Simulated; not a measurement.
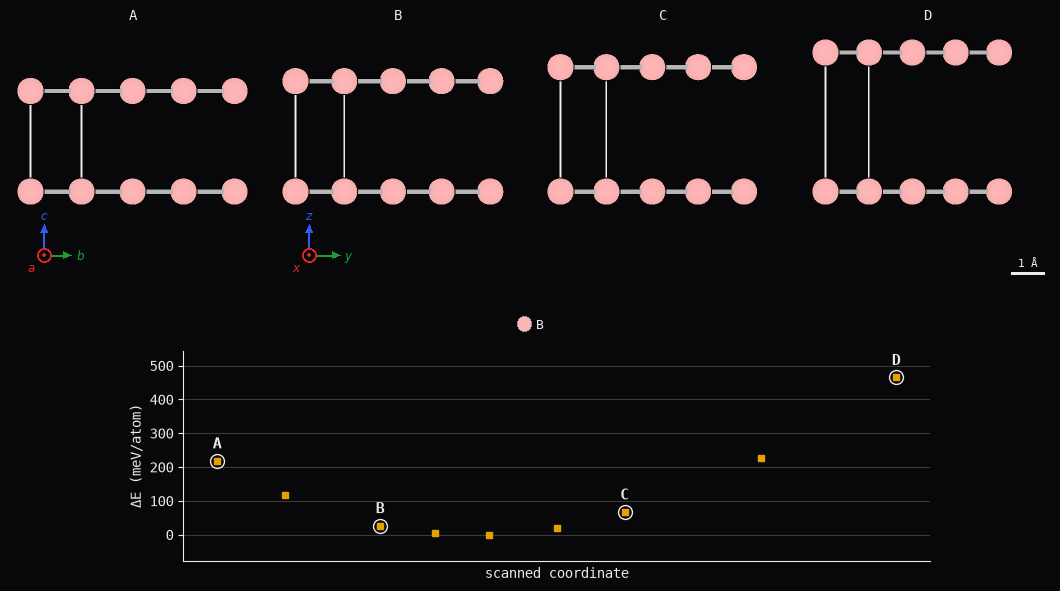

Frames of a one-coordinate scan of a crystal of B (P6/mmm). x, y and z are the Cartesian axes of the input. Style: ball-and-stick. Shown: the cell of the calculation, repeated 5 × 4 × 1 with one cell outlined, along the a axis.

Theory: DFT PBE+D3(BJ), scalar-relativistic, plane waves, PAW. (plane-wave cutoff 420 eV; k-point mesh 36 × 36 × 14; occupations gaussian; smearing width 0.15 eV; no spin polarisation). Energies (free energies at the smearing named) are counted from the cell as listed in its source, which wasn't relaxed.

**Which coordinate changes from frame to frame?**

The ratio of the cell's length along z to its lengths across, counted as 1 for the reference, is changed at fixed volume (a c/a path), with the atoms kept at their fractional coordinates. In the frames the relative ratio is 0.80 (A), 0.92 (B), 1.10 (C), 1.30 (D). Of the computed points the lowest is at the relative ratio 1.00, 0 meV/atom. At the ends of the scan the energy is 218 meV/atom (0.80) and 465 meV/atom (1.30). The distortion keeps the space group P6/mmm. At the relative ratio 1.30 the cell of the drawing goes a 1.702 → 1.560 Å, b 1.702 → 1.560 Å, c 3.635 → 4.330 Å.

Run times: 9 of the runs behind this (PBE+D3(BJ) single point) needed 4.7 to 9.4 s of wall time each (median 5.1 s), on one thread (processor not recorded). The program was a development build.
